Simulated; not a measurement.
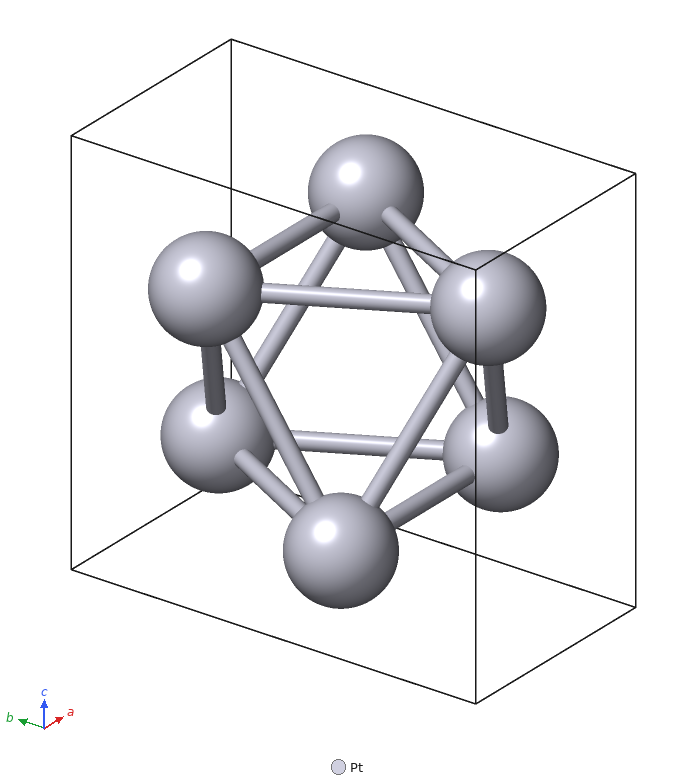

Ball-and-stick representation of a periodic structure, projected from a general direction. The conventional unit cell is outlined; an atom on or near a face, edge or corner is repeated at each equivalent position.

The box has a = 2.65 Å, b = 4.97 Å, c = 4.79 Å, α = 90.00°, β = 90.00°, γ = 90.00°.

> What is the number of atoms per cell?

4 (platinum), counting shared atoms by their share.

> Which Bravais lattice does it have?

Base-centred orthorhombic.

> Give the space group.

Cmcm (No. 63), with Pt on 4c.

Source of the structure: a structure listed in the Materials Project. The cell was then strained or its atoms displaced on purpose. An electronic-structure calculation with the program was run on it.

At this level of theory the run's own cell isn't at rest (stretched, at -4 GPa), so its distances can differ from those at equilibrium, the more so the softer the solid.

The r2SCAN single point behind this (2 atoms in its input) took 74 s of wall time on one thread of Intel Xeon at 2.5 GHz (Skylake/Cascade Lake), with a peak memory of 0.69 GiB. The host was shared, so the time is rough. The program was a development build.
